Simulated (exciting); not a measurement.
## A series of single points on TaS2

System: TaS2 (P-3m1, 3 atoms in the cell).
Method: Kohn-Sham DFT of a periodic cell, PBEsol, all-electron LAPW+lo, shipped species files, no spin polarisation (exciting sodium).

The 7 runs differ only in the geometry, by an even scaling of the cell at fixed fractional positions. The structure derives from an entry of the Crystallography Open Database.

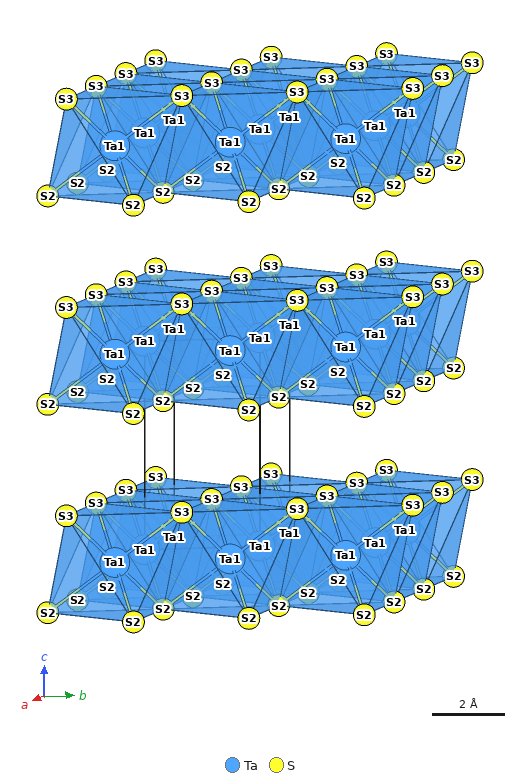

Figure 1. The structure of run 4 (polyhedral view of the cell of the calculation, repeated 2 × 2 × 2, seen slightly off an axis; polyhedra are completed across the faces of the cell; atoms are numbered from 1 in the order of the input).

## Input of run 4
```
<input>
  <title>TaS2</title>
  <structure speciespath="./" tshift="false">
    <crystal scale="6.3305825175">
      <basevect>0.999999999999 0.000000000000 0.000000000000</basevect>
      <basevect>-0.500000000000 0.866025403791 0.000000000000</basevect>
      <basevect>0.000000000000 0.000000000000 1.749253731342</basevect>
    </crystal>
    <species speciesfile="Ta.xml" rmt="2.3">
      <atom coord="0.000000000000 0.000000000000 0.000000000000"/>
    </species>
    <species speciesfile="S.xml" rmt="1.9">
      <atom coord="0.666666666700 0.333333333300 0.750000000000"/>
      <atom coord="0.333333333300 0.666666666700 0.250000000000"/>
    </species>
  </structure>
  <groundstate do="fromscratch" ngridk="4 4 3" rgkmax="7.5" gmaxvr="14" lmaxapw="10" lmaxmat="10" lmaxvr="8" xctype="GGA_PBE_SOL" stype="Fermi Dirac" swidth="0.00367493" nempty="16" ValenceRelativity="iora*" epsengy="1e-05" epspot="1e-05" maxscl="60" outputlevel="normal"/>
</input>
```

Command:
```bash
OMP_NUM_THREADS=1 exciting_smp
```

Lattice vectors (Å) and fractional positions of run 4:
```
   3.350000    0.000000    0.000000
  -1.675000    2.901185    0.000000
   0.000000    0.000000    5.860000
Ta  0.000000  0.000000  0.000000
S   0.666667  0.333333  0.750000
S   0.333333  0.666667  0.250000
```

Run 6 has the same physical settings and fractional positions; its lattice vectors (Å) are:
```
   3.394084    0.000000    0.000000
  -1.697042    2.939363    0.000000
   0.000000    0.000000    5.937114
```

## Results, with one run withheld

| run | volume per atom (Å³) | free energy per atom, from the lowest run given (meV) |
| --- | --- | --- |
| 1 | 17.845 | 79.29 |
| 2 | 18.225 | 46.80 |
| 3 | 18.605 | 23.47 |
| 4 | 18.984 | 8.37 |
| 5 | 19.364 | 0.00 |
| 6 | 19.744 | ? |
| 7 | 20.123 | 2.92 |

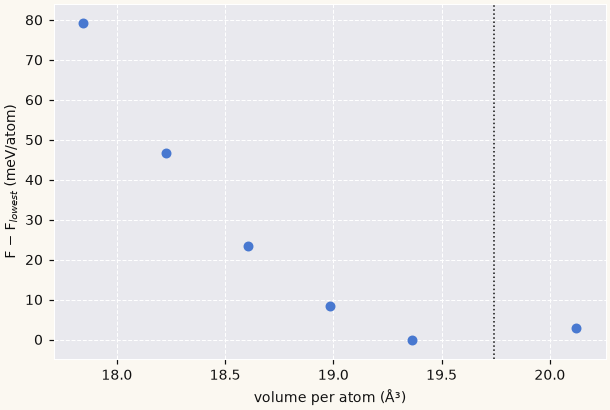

Figure 2. Free energy per atom of the runs given; the dotted line marks run 6.

What should run 6 give?

A cubic polynomial in V^(−2/3) (the Birch–Murnaghan form), fitted to the 6 runs given, misses them by at most 0.17 meV per atom. With x = V^(−2/3) − 0.14127 Å⁻², it reads F = 13.372 + 7638.4 x + 9.8022e+05 x² + 1.5918e+06 x³ (meV per atom). At run 6 it gives −1.41 meV per atom, and the run itself gives −1.49. The fit has its minimum at 19.648 Å³ per atom, where V d²F/dV² gives 131 GPa. Cell shape and fractional positions are held, so this is the stiffness under even scaling; the relaxed bulk modulus wasn't computed and can be far lower in a crystal of layers, chains or molecules like this one.

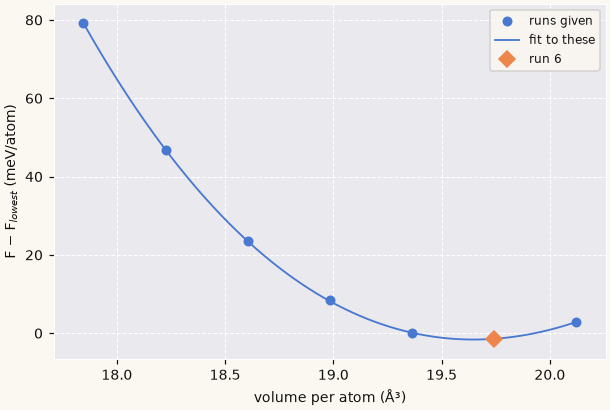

Figure 3. The fit and the withheld run.

## Some lines of the output (run 6)
```
[...]
 DOS at Fermi energy (states/Ha/cell)       :        33.65309982
 Absolute change in total energy   (target) :  0.956206E-04  ( 0.100000E-04)
 Total energy                               :    -16418.72914247
 Fermi energy                               :         0.26489328
 DOS at Fermi energy (states/Ha/cell)       :        33.65311783
 Absolute change in total energy   (target) :  0.115946E-04  ( 0.100000E-04)
 Total energy                               :    -16418.72915121
 DOS at Fermi energy (states/Ha/cell)       :        33.65311791
 Absolute change in total energy   (target) :  0.874535E-05  ( 0.100000E-04)
 Total energy                               :    -16418.72915223
 DOS at Fermi energy (states/Ha/cell)       :        33.65311988
 Absolute change in total energy   (target) :  0.101599E-05  ( 0.100000E-04)
 Total energy                               :    -16418.72915212
 DOS at Fermi energy (states/Ha/cell)       :        33.65312142
```

Notes: Spin–orbit coupling is left out, which matters for Ta. The cell holds an odd number of electrons but the run has no spin polarisation, so it comes out as a metal. The k-point mesh is coarse for a cell of this size, so the results may not be converged.

Time and hardware: 7 timed runs behind this (PBEsol equation of state; inputs of 3 atoms) took 52 to 61 s of wall time each (median 55 s), on one thread of Arm Neoverse V2. The hosts were shared, so the times are rough.
